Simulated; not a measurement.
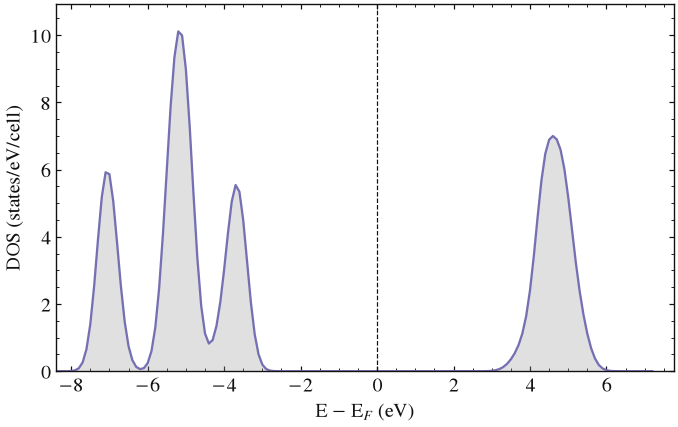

Density of states. Energies are counted from the Fermi level. The DOS curve is built from the levels of the k mesh with Gaussians 0.55 eV wide, which also blur the band edges; ripples of that width can come from the mesh.

System: N, space group P4_2/mnm, 4 atoms in the cell, relaxed with r2SCAN+rVV10.

```cif
data_structure
_symmetry_space_group_name_H-M 'P 1'
_symmetry_Int_Tables_number 1
_cell_length_a 3.9610
_cell_length_b 3.9610
_cell_length_c 5.1332
_cell_angle_alpha 90.000
_cell_angle_beta 90.000
_cell_angle_gamma 90.000
_cell_volume 80.54
loop_
_atom_site_label
_atom_site_type_symbol
_atom_site_fract_x
_atom_site_fract_y
_atom_site_fract_z
_atom_site_occupancy
N1 N 0.90241 0.90241 0.00000 1
N2 N 0.59759 0.40241 0.50000 1
N3 N 0.09759 0.09759 0.00000 1
N4 N 0.40241 0.59759 0.50000 1
```

PBE, built-in PAW set, no spin polarisation, no spin-orbit coupling, 6×6×6 k mesh, 420 eV cutoff.

Q: Is there a gap at the Fermi level, and how wide?

A: There is a gap; over the k points computed it is 6.85 eV (indirect; the smallest direct gap on the k mesh is 7.08 eV).

Q: Where is the tallest peak of the filled states in the window?

A: Within the window shown, the tallest peak of the filled states lies 1.8 eV under the valence-band top, at about 10 states per eV and cell.

LDA, GGA and most meta-GGA functionals understate gaps. The cell comes from a database of computed structures, and whether it is the stable form of this composition wasn't checked.

Run time: the PBE band structure behind this (4 atoms in its input) took 4.1 s (wall time) on 2 threads of Arm Neoverse N1. The command was `dft run input.yaml --threads 2 --pin off --max-ram 2211MiB --backend cpu --events-out ev --progress --plain --runs-dir out`. The host was shared with other jobs. The program was a development build.
